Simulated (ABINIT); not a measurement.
# LuBi: geometry relaxation (part 2 of 2)

Continued. System: LuBi (2 atoms in the cell). Method: Kohn-Sham DFT of a periodic cell, PBEsol, PseudoDojo NC SR PBEsol v0.4.1 standard, no spin polarisation (ABINIT 10.8.3); cutoff 1360.57 eV, 6×6×6 k-mesh, fermi-dirac of 0.05 eV. The structure derives from a Materials Project entry.

Geometry of the input (Å; fractional positions):
```
0.0000  3.1020  3.1020
3.1020  0.0000  3.1020
3.1020  3.1020  0.0000
Bi 0.0000  0.0000  0.0000
Lu 0.5000  0.5000  0.5000
```

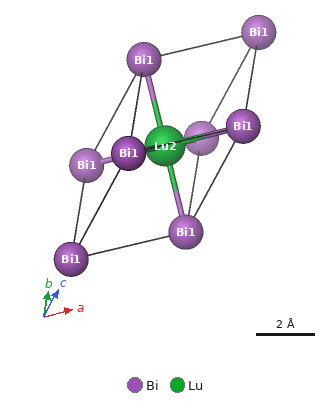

Figure 1. The geometry at step 2 of the log (ball-and-stick view of the cell of the calculation, seen at an oblique angle; atoms are numbered from 1 in the order of the input).

Log, continued:
```
--- !ResultsGS
iteration_state: {dtset: 1, itime: 2, icycle: 1, }
comment   : Summary of ground state results
lattice_vectors:
- [  0.0000000,   5.8503888,   5.8503888, ]
- [  5.8503888,   0.0000000,   5.8503888, ]
- [  5.8503888,   5.8503888,   0.0000000, ]
lattice_lengths: [   8.27370,    8.27370,    8.27370, ]
lattice_angles: [ 60.000,  60.000,  60.000, ] # degrees, (23, 13, 12)
lattice_volume:   4.0048310E+02
convergence: {deltae: -2.109E-11, res2:  4.061E-13, residm:  1.827E-05, diffor: null, }
etotal    :  -3.28442167E+02
entropy   :   0.00000000E+00
fermie    :   2.75068909E-01
cartesian_stress_tensor: # hartree/bohr^3
- [  5.47087831E-05,   0.00000000E+00,   0.00000000E+00, ]
- [  0.00000000E+00,   5.47087831E-05,   0.00000000E+00, ]
- [  0.00000000E+00,   0.00000000E+00,   5.47087831E-05, ]
pressure_GPa:  -1.6096E+00
xred      :
- [  0.0000E+00,   0.0000E+00,   0.0000E+00, Bi]
- [  5.0000E-01,   5.0000E-01,   5.0000E-01, Lu]
cartesian_forces: # hartree/bohr
- [ -0.00000000E+00,  -0.00000000E+00,  -0.00000000E+00, ]
- [ -0.00000000E+00,  -0.00000000E+00,  -0.00000000E+00, ]
force_length_stats: {min:   0.00000000E+00, max:   0.00000000E+00, mean:   0.00000000E+00, }
...

 Integrated electronic density in atomic spheres:
 ------------------------------------------------
 Atom  Sphere_radius  Integrated_density
    1        2.00000         10.76395954
    2        2.00000         21.47611897

---OUTPUT-----------------------------------------------------------------------

 Cartesian coordinates (xcart) [bohr]
  0.00000000000000E+00  0.00000000000000E+00  0.00000000000000E+00
  5.85038884779682E+00  5.85038884779682E+00  5.85038884779682E+00
 Reduced coordinates (xred)
  0.00000000000000E+00  0.00000000000000E+00  0.00000000000000E+00
  5.00000000000000E-01  5.00000000000000E-01  5.00000000000000E-01
 Cartesian forces (fcart) [Ha/bohr]; max,rms= 0.00000E+00 0.00000E+00 (free atoms)
 -0.00000000000000E+00 -0.00000000000000E+00 -0.00000000000000E+00
 -0.00000000000000E+00 -0.00000000000000E+00 -0.00000000000000E+00
 Gradient of E wrt nuclear positions in reduced coordinates (gred)
  0.00000000000000E+00  0.00000000000000E+00  0.00000000000000E+00
  0.00000000000000E+00  0.00000000000000E+00  0.00000000000000E+00
 Scale of Primitive Cell (acell) [bohr]
  8.27369925371057E+00  8.27369925371057E+00  8.27369925371057E+00
 Real space primitive translations (rprimd) [bohr]
  0.00000000000000E+00  5.85038884779682E+00  5.85038884779682E+00
  5.85038884779682E+00  0.00000000000000E+00  5.85038884779682E+00
  5.85038884779682E+00  5.85038884779682E+00  0.00000000000000E+00
 Unitary Cell Volume (ucvol) [Bohr^3]=  4.00483099369690E+02
 Angles (23,13,12)= [degrees]
  6.00000000000000E+01  6.00000000000000E+01  6.00000000000000E+01
 Lengths [Bohr]
  8.27369925371057E+00  8.27369925371057E+00  8.27369925371057E+00
 Stress tensor in cartesian coordinates (strten) [Ha/bohr^3]
  5.47087831475820E-05  0.00000000000000E+00  0.00000000000000E+00
  0.00000000000000E+00  5.47087831475716E-05  0.00000000000000E+00
  0.00000000000000E+00  0.00000000000000E+00  5.47087831475959E-05
 Total energy (etotal) [Ha]= -3.28442166991315E+02

 Difference of energy with previous step (new-old):
           Absolute (Ha)=-1.41772E-04
           Relative     =-4.31650E-07

--- Iteration: ( 3/50) Internal Cycle: (1/1)
--------------------------------------------------------------------------------

---SELF-CONSISTENT-FIELD CONVERGENCE--------------------------------------------

--- !BeginCycle
iteration_state: {dtset: 1, itime: 3, icycle: 1, }
solver: {iscf: 7, nstep: 80, nline: 4, wfoptalg: 0, }
tolerances: {tolvrs: 1.00E-12, }
...

     iter   Etot(hartree)      deltaE(h)  residm     vres2
 ETOT  1  -328.32452564687    -3.283E+02 9.314E-04 2.265E+03
 ETOT  2  -328.40417214407    -7.965E-02 6.007E-04 4.969E+02
 ETOT  3  -328.44050709003    -3.633E-02 3.024E-03 1.721E+01
 ETOT  4  -328.44241010163    -1.903E-03 1.971E-04 5.389E-01
 ETOT  5  -328.44247819846    -6.810E-05 1.851E-04 3.770E-02
 ETOT  6  -328.44248040816    -2.210E-06 6.056E-04 7.118E-04
 ETOT  7  -328.44248058233    -1.742E-07 2.946E-04 4.824E-05
 ETOT  8  -328.44248059998    -1.764E-08 1.024E-03 1.106E-06
 ETOT  9  -328.44248060151    -1.531E-09 2.690E-04 1.270E-06
 ETOT 10  -328.44248060187    -3.603E-10 9.704E-04 2.349E-09
 ETOT 11  -328.44248060193    -6.094E-11 1.357E-04 5.933E-09
 ETOT 12  -328.44248060196    -2.882E-11 4.905E-04 4.375E-11
 ETOT 13  -328.44248060193     2.836E-11 4.781E-05 3.607E-11
 ETOT 14  -328.44248060193    -1.705E-13 1.745E-04 6.457E-11
 ETOT 15  -328.44248060196    -2.666E-11 1.465E-05 3.071E-12
 ETOT 16  -328.44248060197    -9.265E-12 5.375E-05 3.954E-12
 ETOT 17  -328.44248060193     3.547E-11 4.269E-06 1.136E-12
 ETOT 18  -328.44248060189     4.434E-11 1.577E-05 7.017E-14

 At SCF step   18       vres2   =  7.02E-14 < tolvrs=  1.00E-12 =>converged.

 Cartesian components of stress tensor (hartree/bohr^3)
  sigma(1 1)= -2.31896359E-06  sigma(3 2)=  0.00000000E+00
  sigma(2 2)= -2.31896359E-06  sigma(3 1)=  0.00000000E+00
  sigma(3 3)= -2.31896359E-06  sigma(2 1)=  0.00000000E+00

--- !ResultsGS
iteration_state: {dtset: 1, itime: 3, icycle: 1, }
comment   : Summary of ground state results
lattice_vectors:
- [  0.0000000,   5.7930485,   5.7930485, ]
- [  5.7930485,   0.0000000,   5.7930485, ]
- [  5.7930485,   5.7930485,   0.0000000, ]
lattice_lengths: [   8.19261,    8.19261,    8.19261, ]
lattice_angles: [ 60.000,  60.000,  60.000, ] # degrees, (23, 13, 12)
lattice_volume:   3.8882259E+02
convergence: {deltae:  4.434E-11, res2:  7.017E-14, residm:  1.577E-05, diffor: null, }
etotal    :  -3.28442481E+02
entropy   :   0.00000000E+00
fermie    :   2.85885642E-01
cartesian_stress_tensor: # hartree/bohr^3
- [ -2.31896359E-06,   0.00000000E+00,   0.00000000E+00, ]
- [  0.00000000E+00,  -2.31896359E-06,   0.00000000E+00, ]
- [  0.00000000E+00,   0.00000000E+00,  -2.31896359E-06, ]
pressure_GPa:   6.8226E-02
xred      :
- [  0.0000E+00,   0.0000E+00,   0.0000E+00, Bi]
- [  5.0000E-01,   5.0000E-01,   5.0000E-01, Lu]
cartesian_forces: # hartree/bohr
- [ -0.00000000E+00,  -0.00000000E+00,  -0.00000000E+00, ]
- [ -0.00000000E+00,  -0.00000000E+00,  -0.00000000E+00, ]
force_length_stats: {min:   0.00000000E+00, max:   0.00000000E+00, mean:   0.00000000E+00, }
...

 Integrated electronic density in atomic spheres:
 ------------------------------------------------
 Atom  Sphere_radius  Integrated_density
    1        2.00000         10.77206193
    2        2.00000         21.48767588

---OUTPUT-----------------------------------------------------------------------

 Cartesian coordinates (xcart) [bohr]
  0.00000000000000E+00  0.00000000000000E+00  0.00000000000000E+00
  5.79304852296176E+00  5.79304852296176E+00  5.79304852296176E+00
 Reduced coordinates (xred)
  0.00000000000000E+00  0.00000000000000E+00  0.00000000000000E+00
  5.00000000000000E-01  5.00000000000000E-01  5.00000000000000E-01
 Cartesian forces (fcart) [Ha/bohr]; max,rms= 0.00000E+00 0.00000E+00 (free atoms)
 -0.00000000000000E+00 -0.00000000000000E+00 -0.00000000000000E+00
 -0.00000000000000E+00 -0.00000000000000E+00 -0.00000000000000E+00
 Gradient of E wrt nuclear positions in reduced coordinates (gred)
  0.00000000000000E+00  0.00000000000000E+00  0.00000000000000E+00
  0.00000000000000E+00  0.00000000000000E+00  0.00000000000000E+00
 Scale of Primitive Cell (acell) [bohr]
  8.19260778865794E+00  8.19260778865795E+00  8.19260778865795E+00
 Real space primitive translations (rprimd) [bohr]
  0.00000000000000E+00  5.79304852296175E+00  5.79304852296175E+00
  5.79304852296176E+00  0.00000000000000E+00  5.79304852296176E+00
  5.79304852296176E+00  5.79304852296176E+00  0.00000000000000E+00
 Unitary Cell Volume (ucvol) [Bohr^3]=  3.88822594844317E+02
 Angles (23,13,12)= [degrees]
  6.00000000000000E+01  6.00000000000000E+01  6.00000000000000E+01
 Lengths [Bohr]
  8.19260778865794E+00  8.19260778865794E+00  8.19260778865794E+00
 Stress tensor in cartesian coordinates (strten) [Ha/bohr^3]
 -2.31896358766567E-06  0.00000000000000E+00  0.00000000000000E+00
  0.00000000000000E+00 -2.31896358764139E-06  0.00000000000000E+00
  0.00000000000000E+00  0.00000000000000E+00 -2.31896358764486E-06
 Total energy (etotal) [Ha]= -3.28442480601886E+02

 Difference of energy with previous step (new-old):
           Absolute (Ha)=-3.13611E-04
           Relative     =-9.54842E-07

--- Iteration: ( 4/50) Internal Cycle: (1/1)
--------------------------------------------------------------------------------

---SELF-CONSISTENT-FIELD CONVERGENCE--------------------------------------------

--- !BeginCycle
iteration_state: {dtset: 1, itime: 4, icycle: 1, }
solver: {iscf: 7, nstep: 80, nline: 4, wfoptalg: 0, }
tolerances: {tolvrs: 1.00E-12, }
...

     iter   Etot(hartree)      deltaE(h)  residm     vres2
 ETOT  1  -328.44232485045    -3.284E+02 5.862E-06 3.134E+00
 ETOT  2  -328.44243517232    -1.103E-04 2.612E-06 4.960E-01
 ETOT  3  -328.44247783260    -4.266E-05 7.099E-07 3.676E-02
 ETOT  4  -328.44248107607    -3.243E-06 2.975E-07 4.674E-04
 ETOT  5  -328.44248112005    -4.398E-08 2.321E-07 1.007E-05
 ETOT  6  -328.44248112077    -7.150E-10 1.966E-07 3.054E-07
 ETOT  7  -328.44248112083    -6.526E-11 1.762E-07 4.926E-08
 ETOT  8  -328.44248112083     7.049E-12 1.552E-07 4.930E-10
 ETOT  9  -328.44248112083    -2.046E-12 1.587E-07 2.200E-10
 ETOT 10  -328.44248112085    -1.853E-11 1.414E-07 5.779E-12
 ETOT 11  -328.44248112087    -1.933E-11 1.456E-07 7.965E-13

 At SCF step   11       vres2   =  7.97E-13 < tolvrs=  1.00E-12 =>converged.

 Cartesian components of stress tensor (hartree/bohr^3)
  sigma(1 1)=  7.77179849E-08  sigma(3 2)=  0.00000000E+00
  sigma(2 2)=  7.77179849E-08  sigma(3 1)=  0.00000000E+00
  sigma(3 3)=  7.77179849E-08  sigma(2 1)=  0.00000000E+00

--- !ResultsGS
iteration_state: {dtset: 1, itime: 4, icycle: 1, }
comment   : Summary of ground state results
lattice_vectors:
- [  0.0000000,   5.7953150,   5.7953150, ]
- [  5.7953150,   0.0000000,   5.7953150, ]
- [  5.7953150,   5.7953150,   0.0000000, ]
lattice_lengths: [   8.19581,    8.19581,    8.19581, ]
lattice_angles: [ 60.000,  60.000,  60.000, ] # degrees, (23, 13, 12)
lattice_volume:   3.8927914E+02
convergence: {deltae: -1.933E-11, res2:  7.965E-13, residm:  1.456E-07, diffor: null, }
etotal    :  -3.28442481E+02
entropy   :   0.00000000E+00
fermie    :   2.85448800E-01
cartesian_stress_tensor: # hartree/bohr^3
- [  7.77179849E-08,   0.00000000E+00,   0.00000000E+00, ]
- [  0.00000000E+00,   7.77179849E-08,   0.00000000E+00, ]
- [  0.00000000E+00,   0.00000000E+00,   7.77179849E-08, ]
pressure_GPa:  -2.2865E-03
xred      :
- [  0.0000E+00,   0.0000E+00,   0.0000E+00, Bi]
- [  5.0000E-01,   5.0000E-01,   5.0000E-01, Lu]
cartesian_forces: # hartree/bohr
- [ -0.00000000E+00,  -0.00000000E+00,  -0.00000000E+00, ]
- [ -0.00000000E+00,  -0.00000000E+00,  -0.00000000E+00, ]
force_length_stats: {min:   0.00000000E+00, max:   0.00000000E+00, mean:   0.00000000E+00, }
...

 Integrated electronic density in atomic spheres:
 ------------------------------------------------
 Atom  Sphere_radius  Integrated_density
    1        2.00000         10.77526759
    2        2.00000         21.48971005

---OUTPUT-----------------------------------------------------------------------

 Cartesian coordinates (xcart) [bohr]
  0.00000000000000E+00  0.00000000000000E+00  0.00000000000000E+00
  5.79531499133663E+00  5.79531499133664E+00  5.79531499133664E+00
 Reduced coordinates (xred)
  0.00000000000000E+00  0.00000000000000E+00  0.00000000000000E+00
  5.00000000000000E-01  5.00000000000000E-01  5.00000000000000E-01
 Cartesian forces (fcart) [Ha/bohr]; max,rms= 0.00000E+00 0.00000E+00 (free atoms)
 -0.00000000000000E+00 -0.00000000000000E+00 -0.00000000000000E+00
 -0.00000000000000E+00 -0.00000000000000E+00 -0.00000000000000E+00
 Gradient of E wrt nuclear positions in reduced coordinates (gred)
  0.00000000000000E+00  0.00000000000000E+00  0.00000000000000E+00
  0.00000000000000E+00  0.00000000000000E+00  0.00000000000000E+00
 Scale of Primitive Cell (acell) [bohr]
  8.19581305897239E+00  8.19581305897238E+00  8.19581305897238E+00
 Real space primitive translations (rprimd) [bohr]
  0.00000000000000E+00  5.79531499133664E+00  5.79531499133664E+00
  5.79531499133663E+00  0.00000000000000E+00  5.79531499133663E+00
  5.79531499133663E+00  5.79531499133663E+00  0.00000000000000E+00
 Unitary Cell Volume (ucvol) [Bohr^3]=  3.89279141481576E+02
 Angles (23,13,12)= [degrees]
  6.00000000000000E+01  6.00000000000000E+01  6.00000000000000E+01
 Lengths [Bohr]
  8.19581305897239E+00  8.19581305897238E+00  8.19581305897238E+00
 Stress tensor in cartesian coordinates (strten) [Ha/bohr^3]
  7.77179848671095E-08  0.00000000000000E+00  0.00000000000000E+00
  0.00000000000000E+00  7.77179848567011E-08  0.00000000000000E+00
  0.00000000000000E+00  0.00000000000000E+00  7.77179848601706E-08
 Total energy (etotal) [Ha]= -3.28442481120867E+02

 Difference of energy with previous step (new-old):
           Absolute (Ha)=-5.18981E-07
           Relative     =-1.58013E-09

 At Broyd/MD step   4, gradients are converged :
  max grad (force/stress) = 7.7718E-06 < tolmxf= 2.0000E-05 ha/bohr (free atoms)

================================================================================

 ----iterations are completed or convergence reached----

 Mean square residual over all n,k,spin=   38.874E-11; max=  14.562E-08
 reduced coordinates (array xred) for    2 atoms
       0.000000000000      0.000000000000      0.000000000000
       0.500000000000      0.500000000000      0.500000000000
 rms dE/dt=  0.0000E+00; max dE/dt=  0.0000E+00; dE/dt below (all hartree)
    1       0.000000000000      0.000000000000      0.000000000000
    2       0.000000000000      0.000000000000      0.000000000000

 cartesian coordinates (angstrom) at end:
    1      0.00000000000000     0.00000000000000     0.00000000000000
    2      3.06674862133935     3.06674862133935     3.06674862133935

 cartesian forces (hartree/bohr) at end:
    1     -0.00000000000000    -0.00000000000000    -0.00000000000000
    2     -0.00000000000000    -0.00000000000000    -0.00000000000000
 frms,max,avg= 0.0000000E+00 0.0000000E+00   0.000E+00  0.000E+00  0.000E+00 h/b

 cartesian forces (eV/Angstrom) at end:
    1     -0.00000000000000    -0.00000000000000    -0.00000000000000
    2     -0.00000000000000    -0.00000000000000    -0.00000000000000
 frms,max,avg= 0.0000000E+00 0.0000000E+00   0.000E+00  0.000E+00  0.000E+00 e/A
 length scales=  8.195813058972  8.195813058972  8.195813058972 bohr
              =  4.337037492687  4.337037492687  4.337037492687 angstroms
 Fermi (or HOMO) energy (hartree) =   0.28545   Average Vxc (hartree)=  -0.40073
 Eigenvalues (hartree) for nkpt=  16  k points:
 kpt#   1, nband= 24, wtk=  0.00463, kpt=  0.0000  0.0000  0.0000 (reduced coord)
  -1.79729   -0.71762   -0.71762   -0.71762   -0.52380   -0.52380   -0.52142   -0.52142
  -0.52142   -0.14209    0.09116    0.09179    0.09179    0.09179    0.09275    0.09275
   0.09275    0.32821    0.32821    0.32821    0.33451    0.33451    0.33451    0.36610
      occupation numbers for kpt#   1
   2.00000    2.00000    2.00000    2.00000    2.00000    2.00000    2.00000    2.00000
   2.00000    2.00000    2.00000    2.00000    2.00000    2.00000    2.00000    2.00000
   2.00000    0.00000    0.00000    0.00000    0.00000    0.00000    0.00000    0.00000
 prteigrs : prtvol=0 or 1, do not print more k-points.

--- !EnergyTerms
iteration_state     : {dtset: 1, itime: 4, icycle: 1, }
comment             : Components of total free energy in Hartree
kinetic             :  1.92830840154712E+02
hartree             :  1.06518043778152E+02
xc                  : -5.83717279839544E+01
Ewald energy        : -2.03372570502202E+02
psp_core            :  8.43697930495789E+00
local_psp           : -3.05427930124843E+02
non_local_psp       : -6.90559157728075E+01
internal            : -3.28442281145986E+02
'-kT*entropy'       : -1.99974881778180E-04
total_energy        : -3.28442481120867E+02
total_energy_eV     : -8.93737521336825E+03
band_energy         : -1.08016126088288E+01
...

 Cartesian components of stress tensor (hartree/bohr^3)
  sigma(1 1)=  7.77179849E-08  sigma(3 2)=  0.00000000E+00
  sigma(2 2)=  7.77179849E-08  sigma(3 1)=  0.00000000E+00
  sigma(3 3)=  7.77179849E-08  sigma(2 1)=  0.00000000E+00

-Cartesian components of stress tensor (GPa)         [Pressure= -2.2865E-03 GPa]
- sigma(1 1)=  2.28654206E-03  sigma(3 2)=  0.00000000E+00
- sigma(2 2)=  2.28654206E-03  sigma(3 1)=  0.00000000E+00
- sigma(3 3)=  2.28654206E-03  sigma(2 1)=  0.00000000E+00

== END DATASET(S) ==============================================================
================================================================================

 -outvars: echo values of variables after computation  --------
            acell      8.1958130590E+00  8.1958130590E+00  8.1958130590E+00 Bohr
           etotal     -3.2844248112E+02
            fcart     -0.0000000000E+00 -0.0000000000E+00 -0.0000000000E+00
                      -0.0000000000E+00 -0.0000000000E+00 -0.0000000000E+00
            rprim      0.0000000000E+00  7.0710678119E-01  7.0710678119E-01
                       7.0710678119E-01  0.0000000000E+00  7.0710678119E-01
                       7.0710678119E-01  7.0710678119E-01  0.0000000000E+00
           strten      7.7717984867E-08  7.7717984857E-08  7.7717984860E-08
                       0.0000000000E+00  0.0000000000E+00  0.0000000000E+00
           xangst      0.0000000000E+00  0.0000000000E+00  0.0000000000E+00
                       3.0667486213E+00  3.0667486213E+00  3.0667486213E+00
             xred      0.0000000000E+00  0.0000000000E+00  0.0000000000E+00
                       5.0000000000E-01  5.0000000000E-01  5.0000000000E-01
 Calculation completed.
```

Trajectory as extended XYZ (Å, eV, eV/Å), 4 frames, from step=0 to step=3:
```
2
Lattice="0.0000 3.1020 3.1020 3.1020 0.0000 3.1020 3.1020 3.1020 0.0000" Properties=species:S:1:pos:R:3:forces:R:3 step=0 energy=-8937.36281
Bi    0.0000    0.0000    0.0000    0.0000   0.0000   0.0000
Lu    3.1020    3.1020    3.1020    0.0000   0.0000   0.0000
2
Lattice="0.0000 3.0959 3.0959 3.0959 0.0000 3.0959 3.0959 3.0959 0.0000" Properties=species:S:1:pos:R:3:forces:R:3 step=1 energy=-8937.36666
Bi    0.0000    0.0000    0.0000    0.0000   0.0000   0.0000
Lu    3.0959    3.0959    3.0959    0.0000   0.0000   0.0000
2
Lattice="0.0000 3.0655 3.0655 3.0655 0.0000 3.0655 3.0655 3.0655 0.0000" Properties=species:S:1:pos:R:3:forces:R:3 step=2 energy=-8937.37520
Bi    0.0000    0.0000    0.0000    0.0000   0.0000   0.0000
Lu    3.0655    3.0655    3.0655    0.0000   0.0000   0.0000
2
Lattice="0.0000 3.0667 3.0667 3.0667 0.0000 3.0667 3.0667 3.0667 0.0000" Properties=species:S:1:pos:R:3:forces:R:3 step=3 energy=-8937.37521
Bi    0.0000    0.0000    0.0000    0.0000   0.0000   0.0000
Lu    3.0667    3.0667    3.0667    0.0000   0.0000   0.0000
```

Results in brief:

| quantity | value |
| --- | --- |
| outcome | converged |
| space group (tolerance 0.01 Å) | Fm-3m (225) |
| electrons treated | 40 |
| free energy | −8937.3752 eV |
| Fermi energy | 7.767 eV |
| gap on the k-point mesh | none (metallic) |
| pressure | 0.00 GPa |
| final volume | 57.69 Å³ |
| largest force (length of the vector) at the end | under 0.001 eV/Å |
| final cell | a = 4.337 Å, b = 4.337 Å, c = 4.337 Å, α = 60.00°, β = 60.00°, γ = 60.00° |
| hardware | 4 threads of AMD EPYC (Zen 5), 32 GiB of memory available, shared host |
| wall time | 2.1 min (CPU time 8.3 min) |
| peak memory | 0.56 GiB |

Spin–orbit coupling is left out, which matters for Bi.
